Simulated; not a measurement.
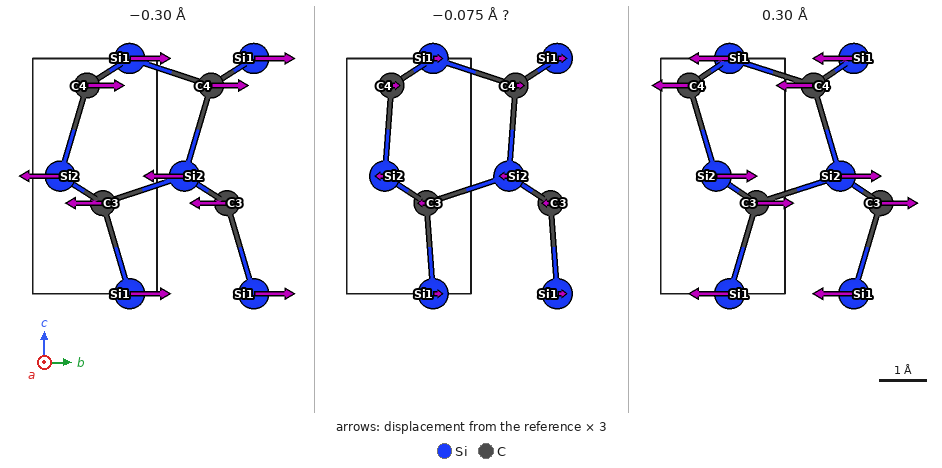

Crystalline SiC (P6_3mc): a normal mode at the zone centre (one arbitrary combination within a set of 2 degenerate modes) is frozen in with the cell fixed, the amplitude being the largest displacement of an atom. Style: ball-and-stick. Shown: the cell of the calculation, repeated 2 × 2 × 1 with one cell outlined, along the a axis. Purple arrows: displacements from the reference.

The calculation used DFT PBE, scalar-relativistic, plane waves, PAW. (plane-wave cutoff 420 eV; k-point mesh 12 × 12 × 6; occupations gaussian; smearing width 0.05 eV; no spin polarisation). Energies (free energies at the smearing named) are counted from the cell as listed in its source, which wasn't relaxed.

```tsv
largest displacement (Å)	energy change (meV/cell)
−0.3000	866
−0.2250	492
−0.1500	219
−0.0750	?
0.0000	0
0.0750	53
0.1500	208
0.2250	462
0.2625	625
0.3000	811
```

### Fill in the missing row.

A straight line between the two neighbours gives 110 meV/cell. A cubic through the four nearest rows (−0.2250, −0.1500, 0.0000, 0.0750) gives, with Lagrange weights, (−0.1667)(492) + (0.6667)(219) + (0.6667)(0) + (−0.1667)(53) = 55 meV/cell. The calculation gives 54 meV/cell, so the cubic is 1 meV/cell too high and the straight line 56 meV/cell too high, as the curve bends upwards here.

The whole profile:

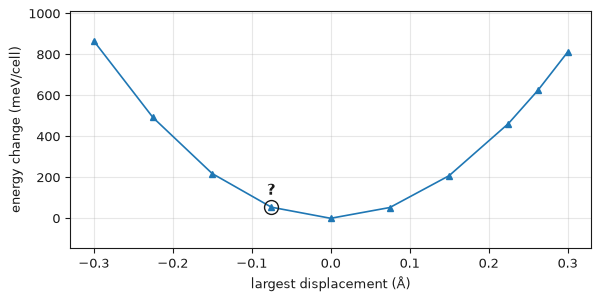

Wall times, where recorded: PBE single point (10 runs, 4 atoms), 2.6 to 6 s each; PBE phonon run, 26 s. They ran on 2 threads of Arm Neoverse V1. Launch command: `dft run input.yaml --threads 2 --pin off --max-ram 5120MiB --backend cpu --events-out ev --progress --plain --runs-dir out`. This isn't a like-for-like benchmark. The hosts were shared, so the times are rough. The program was a development build.
